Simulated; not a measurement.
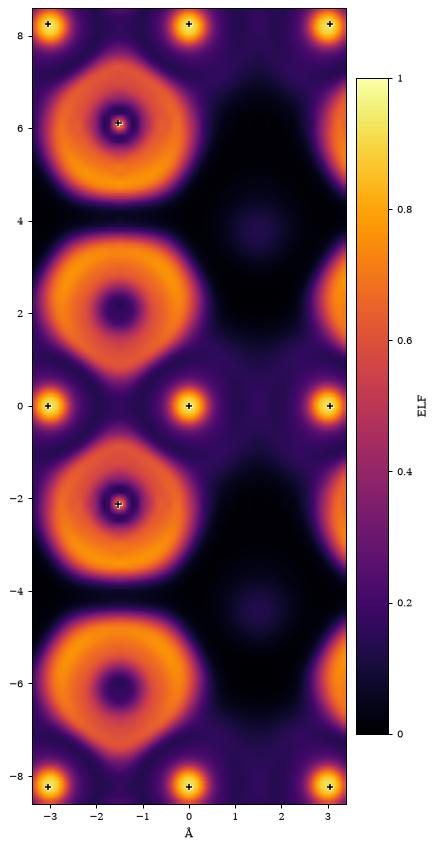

The electron localisation function on a plane through atoms (crosses mark nuclei in the plane).

Computed with DFT PBEsol, scalar-relativistic, plane waves, PAW.

Candidates:
A. CsCu2I3, a = 10.06 Å, b = 13.07 Å, c = 6.09 Å, α = 90.00°, β = 90.00°, γ = 90.00°. Space group Cmcm; computed without spin polarisation.
B. BaTiO3, a = 5.63 Å, b = 5.63 Å, c = 6.92 Å, α = 90.00°, β = 90.00°, γ = 120.00°. Space group R3m; computed without spin polarisation.
C. AlNi, a = 2.86 Å, b = 2.86 Å, c = 2.86 Å, α = 90.00°, β = 90.00°, γ = 90.00°. Space group Pm-3m; computed without spin polarisation.

Q: Which system is this?

A: Candidate A: CsCu2I3 on the (110) plane of the conventional cell, which holds Cu and I. Cu–I (2.62 Å): the ELF is about 0.50 at the midpoint.

Run times: 3 timed runs behind this (inputs of 2 to 12 atoms) took 6.5 to 75 s of wall time each, on 1 to 8 threads of various AMD EPYC, Arm Neoverse and Intel Xeon processors. The hosts were shared with other jobs. The program was a development build.
